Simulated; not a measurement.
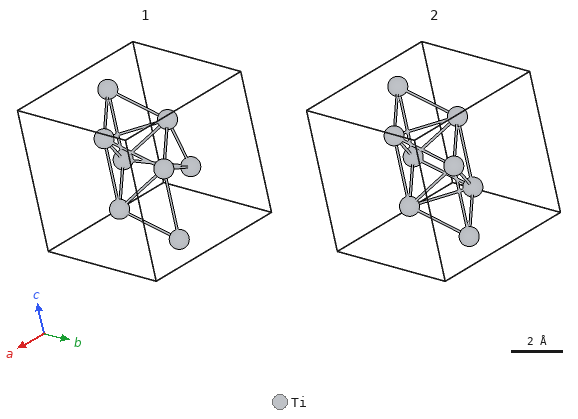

Two geometries of a crystal of Ti (set up in P1), drawn at one scale. One is the start of a relaxation, the other its converged end. Style: ball-and-stick. Shown: the cell of the calculation, from a free direction.

Method: DFT PBEsol, scalar-relativistic, plane waves, PAW. Settings: plane-wave cutoff 420 eV; k-point mesh 8 × 8 × 8; occupations gaussian; smearing width 0.15 eV; no spin polarisation; cell and atoms relaxed; force threshold 0.01 eV/Å; at most 80 steps.

> Which geometry has the lower energy?

Structure 2 is the relaxed one. The energy falls by 544 meV per atom in 8 accepted moves (9 points after the start). The largest force component goes from 8.8 to 0.0028 eV/Å. Pressure: 7.47 GPa at the start and −0.05 GPa at the end. At 1 point the geometry stayed and the basis and grid were re-selected for the new cell (energy shift of less than 0.05 meV per atom at most each time). The largest move relative to the cell is that of a Ti atom, 1.05 Å roughly along [3 2 0]. The volume changes by +0.1 %, with a = b unchanged at 5.430 Å, c 5.801 → 5.804 Å (0.0 %). Near-neighbour distances that change, for instance: Ti–Ti 4.068 → 2.903 Å, Ti–Ti 1.776 → 2.903 Å, Ti–Ti 3.744 → 2.841 Å, Ti–Ti 3.209 → 4.062 Å. New bonds form, among them: Ti–Ti (3.72 → 2.90 Å), Ti–Ti (3.74 → 2.84 Å), Ti–Ti (4.07 → 2.90 Å). The space group (tolerance 0.01 Å) goes from P1 (No. 1) to P6_3/mmc (No. 194). The run took 16 min on 2 threads of Intel(R) Xeon(R) Platinum 8488C (Sapphire Rapids), on a shared host, peak memory 1.6 GiB.
